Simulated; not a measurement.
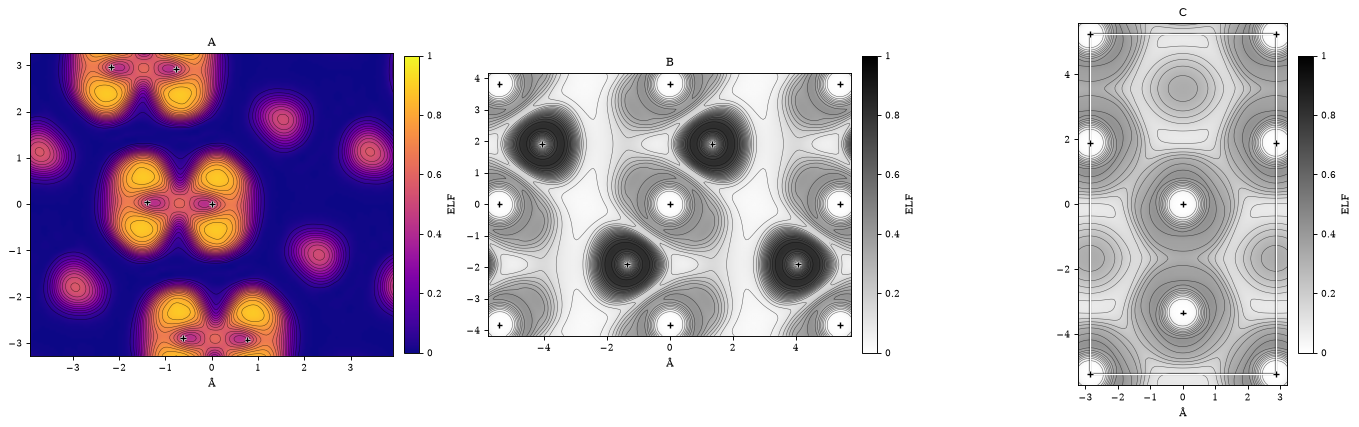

The ELF of 3 systems, each on a plane through atoms (crosses mark nuclei in the plane).

Computed with an electronic-structure code, DFT r2SCAN, scalar-relativistic, plane waves, PAW.

System 1: F, the (11̄0) plane of the conventional cell. Space group C2/m; changed on purpose from its base cell (volume × 0.94, shape and atoms relaxed).

```xyz
8
Lattice="5.2339 0.0000 -0.2516 0.0000 3.0303 0.0000 -1.7755 0.0000 6.9193" Properties=species:S:1:pos:R:3 pbc="T T T"
F     0.2669    0.0000    0.6469
F     2.8839    1.5151    0.5211
F     0.5745    1.5151    6.1466
F     3.1915    0.0000    6.0208
F     1.5341    0.0000    4.0053
F     4.1511    1.5151    3.8795
F    -0.6927    1.5151    2.7882
F     1.9243    0.0000    2.6624
```

System 2: Pb2Au, the (11̄0) plane of the conventional cell. Space group I4/mcm.

```cif
data_structure
_symmetry_space_group_name_H-M 'P 1'
_symmetry_Int_Tables_number 1
_cell_length_a 7.4026
_cell_length_b 7.4026
_cell_length_c 5.7382
_cell_angle_alpha 90.000
_cell_angle_beta 90.000
_cell_angle_gamma 90.000
_cell_volume 314.45
loop_
_atom_site_label
_atom_site_type_symbol
_atom_site_fract_x
_atom_site_fract_y
_atom_site_fract_z
_atom_site_occupancy
Pb1 Pb 0.15945 0.65945 0.00000 1
Pb2 Pb 0.65945 0.15945 0.50000 1
Pb3 Pb 0.34055 0.15945 0.00000 1
Pb4 Pb 0.84055 0.65945 0.50000 1
Pb5 Pb 0.84055 0.34055 0.00000 1
Pb6 Pb 0.34055 0.84055 0.50000 1
Pb7 Pb 0.15945 0.34055 0.50000 1
Pb8 Pb 0.65945 0.84055 0.00000 1
Au1 Au 0.00000 0.00000 0.25000 1
Au2 Au 0.50000 0.50000 0.75000 1
Au3 Au 0.00000 0.00000 0.75000 1
Au4 Au 0.50000 0.50000 0.25000 1
```

System 3: Pb2O, the (011) plane of the conventional cell. Space group Pn-3m.

```yaml
crystal:
  lattice:
    - [5.41215, 0.00000, 0.00000]
    - [0.00000, 5.41215, 0.00000]
    - [0.00000, 0.00000, 5.41215]
  atoms:
    - { symbol: Pb, position: [0.25000, 0.25000, 0.25000] }
    - { symbol: Pb, position: [0.75000, 0.75000, 0.25000] }
    - { symbol: Pb, position: [0.25000, 0.75000, 0.75000] }
    - { symbol: Pb, position: [0.75000, 0.25000, 0.75000] }
    - { symbol: O, position: [0.00000, 0.00000, 0.00000] }
    - { symbol: O, position: [0.50000, 0.50000, 0.50000] }
```

Question: Which map belongs to which system?

Answer: Panel A is system 1, F: the plane holds F. F–F (1.40 Å): the ELF peaks at about 0.60 between the atoms. Panel B is system 3, Pb2O: the plane holds Pb and O. Pb–O (2.34 Å): the ELF is about 0.15 at the midpoint (no localised pair shows between them). Panel C is system 2, Pb2Au: the plane holds Pb. Pb–Pb (3.34 Å): the ELF is about 0.30 at the midpoint.

Wall times: r2SCAN fixed-volume relaxation (4 atoms), 1.8 min; r2SCAN single point (6 atoms), 6.1 min; r2SCAN cell relaxation (6 atoms), 16 min. They ran on one thread of Intel Xeon at 2.5 GHz (Skylake/Cascade Lake). Launch command: `dft run input.yaml --threads 1 --pin off --max-ram 2560MiB --backend cpu --events-out ev --progress --plain --runs-dir out`. The times give a sense of scale, and aren't a controlled comparison. The hosts were shared, and the program was a development build.
